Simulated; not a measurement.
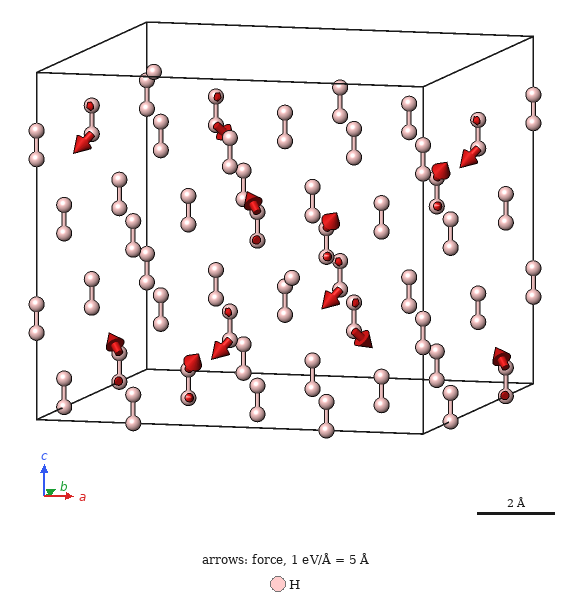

Starting geometry of a defect cell of composition H with the computed forces as red arrows. Style: ball-and-stick. Shown: the conventional cell (2 times the calculation's cell) (origin shifted), slightly off an axis. Lengths and directions refer to the drawn axes.

Case: H interstitial, charge +0, atoms relaxed at the host's cell.

All numbers below come from DFT PBE, scalar-relativistic, plane waves, PAW.

Input
```yaml
crystal:
  lattice:
    - [-7.4194710012, 0.0, -4.5711276508]
    - [7.4194710012, 0.0, -4.5711276508]
    - [0.0, -7.4194710012, 4.5711276508]
  atoms:
    - { symbol: H, position: [0.2910544648, 0.0410544648, 0.75] }
    - { symbol: H, position: [0.2910544648, 0.2910544648, 0.5] }
    - { symbol: H, position: [0.0410544648, 0.2910544648, 0.75] }
    - { symbol: H, position: [0.2910544648, 0.5410544648, 0.25] }
    - { symbol: H, position: [0.2910544648, 0.7910544648, 0.0] }
    - { symbol: H, position: [0.0410544648, 0.5410544648, 0.5] }
    - { symbol: H, position: [0.0410544648, 0.7910544648, 0.25] }
    - { symbol: H, position: [0.0410544648, 0.0410544648, 0.0], spin: 0.111 }
    - { symbol: H, position: [0.7910544648, 0.5410544648, 0.75] }
    - { symbol: H, position: [0.7910544648, 0.7910544648, 0.5] }
    - { symbol: H, position: [0.7910544648, 0.0410544648, 0.25], spin: 0.111 }
    - { symbol: H, position: [0.7910544648, 0.2910544648, 0.0], spin: 0.111 }
    - { symbol: H, position: [0.5410544648, 0.7910544648, 0.75], spin: 0.111 }
    - { symbol: H, position: [0.5410544648, 0.0410544648, 0.5] }
    - { symbol: H, position: [0.5410544648, 0.2910544648, 0.25] }
    - { symbol: H, position: [0.5410544648, 0.5410544648, 0.0] }
    - { symbol: H, position: [0.7089455352, 0.4589455352, 0.75] }
    - { symbol: H, position: [0.7089455352, 0.7089455352, 0.5] }
    - { symbol: H, position: [0.4589455352, 0.7089455352, 0.75], spin: 0.111 }
    - { symbol: H, position: [0.7089455352, 0.9589455352, 0.25], spin: 0.111 }
    - { symbol: H, position: [0.7089455352, 0.2089455352, 0.0], spin: 0.111 }
    - { symbol: H, position: [0.4589455352, 0.9589455352, 0.5] }
    - { symbol: H, position: [0.4589455352, 0.2089455352, 0.25] }
    - { symbol: H, position: [0.4589455352, 0.4589455352, 0.0] }
    - { symbol: H, position: [0.2089455352, 0.9589455352, 0.75] }
    - { symbol: H, position: [0.2089455352, 0.2089455352, 0.5] }
    - { symbol: H, position: [0.2089455352, 0.4589455352, 0.25] }
    - { symbol: H, position: [0.2089455352, 0.7089455352, 0.0] }
    - { symbol: H, position: [0.9589455352, 0.2089455352, 0.75] }
    - { symbol: H, position: [0.9589455352, 0.4589455352, 0.5] }
    - { symbol: H, position: [0.9589455352, 0.7089455352, 0.25] }
    - { symbol: H, position: [0.9589455352, 0.9589455352, 0.0], spin: 0.111 }
    - { symbol: H, position: [0.75, 0.0, 0.0], spin: 0.111 }
  host:
    lattice:
      - [-1.8548677503, 1.8548677503, 2.2855638254]
      - [1.8548677503, -1.8548677503, 2.2855638254]
      - [1.8548677503, 1.8548677503, -2.2855638254]
    atoms:
      - { symbol: H, position: [0.9178910704, 0.9178910704, 0.0] }
      - { symbol: H, position: [0.0821089296, 0.0821089296, 0.0] }
basis:
  ecutwfc: 420
  xc_grid: 2
kpoints:
  mp_grid: { grid: [2, 2, 2], shift: [0.5, 0.5, 0.5] }
hamiltonian:
  xc: pbe
scf:
  occupations: { method: gaussian, width: 0.01 }
output:
  forces: true
  stress: false
  eigenvalues: true
  populations: true
  charged_corrections:
    defect_position: [0.75, 0.0, 0.0]
    epsilon: [[1.3406, 0.0, 0.0], [0.0, 1.3406, 0.0], [0.0, 0.0, 1.4794]]
  write_density: true
  write_potential: true
  elf: true
  volumetric_format: npy
magnetization:
  spin_polarized: true
relax:
  adjacent_minimum: "off"
  f_tol: 0.025
  max_steps: 45
```

Run as
```bash
dft run input.yaml --threads 4 --pin off --max-ram 6144MiB --backend cpu --events-out ev --progress --plain --runs-dir out
```

Question: Is this structure relaxed? If not, where do the atoms go?

Answer: It isn't relaxed: the largest force vector, on H atoms, is 0.15 eV/Å. The final displacements follow the starting forces only in part (cosine between the two patterns 0.78). Over 8 accepted moves (10 points after the start) the energy falls by 0.193 eV per cell of the calculation. The largest force component goes from 0.11 to 0.024 eV/Å. 2 steps only repeated the SCF at the same geometry. The forces were under the threshold at step 4 (counted from 0), but the run went on from there. The largest moves, 0.77 Å, are those of H8, H12, H19 and H20. H12 goes along [1 1 −1]. The lattice vectors keep their values. The run took 42 s on 4 threads of Arm Neoverse V2, with other jobs on the host, peak memory 0.83 GiB.
